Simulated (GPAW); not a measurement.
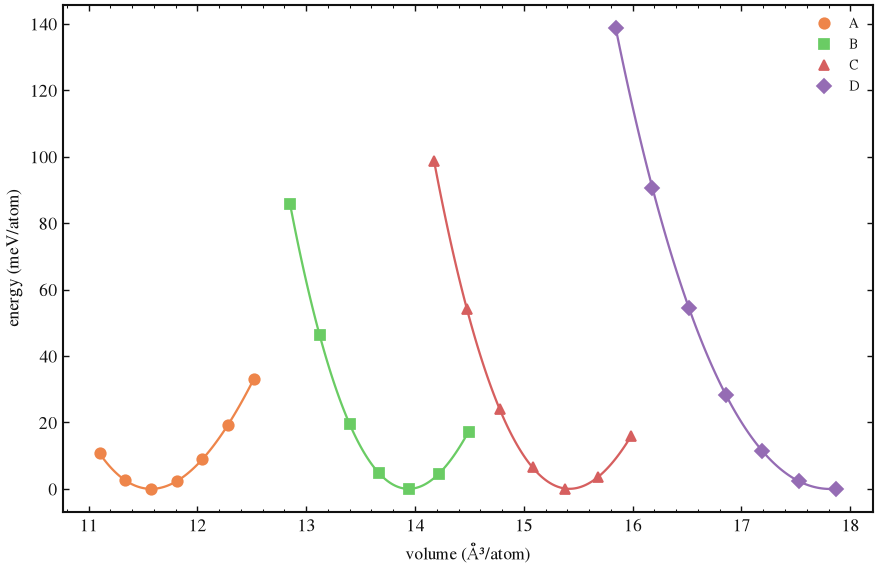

The picture above shows the energy against volume, with one curve for each element, for Au, Cu, Pt and Rh (all in space group Fm-3m (No. 225)). The labels are replaced by letters.

How it was computed, with GPAW 26.7.0: PAW DFT in plane waves, on a grid or in atomic orbitals, no spin polarisation; energies at scaled volumes of the given cell, shape and fractions fixed, counted from the fit's minimum, third-order Birch-Murnaghan fit. Level: r2SCAN.

- occupations: Fermi–Dirac
- smearing width: 0.05 eV
- potentials: GPAW PAW data sets (gpaw data 1.2.1)
- wave cutoff: 600 eV

**Which letter stands for which compound?**

A: Cu; B: Rh; C: Pt; D: Au.

Keep in mind: the fit and the printed pressures may not fully agree, or the minimum may lie near the end of the range; spin-orbit coupling left out, heavy elements (Pt, Au).

Run times: 4 timed runs behind this (r2SCAN equation of state) took 91 s to 5.2 min of wall time each, on one thread of various AMD EPYC and Arm Neoverse processors. The hosts were shared with other jobs, which can slow a run.
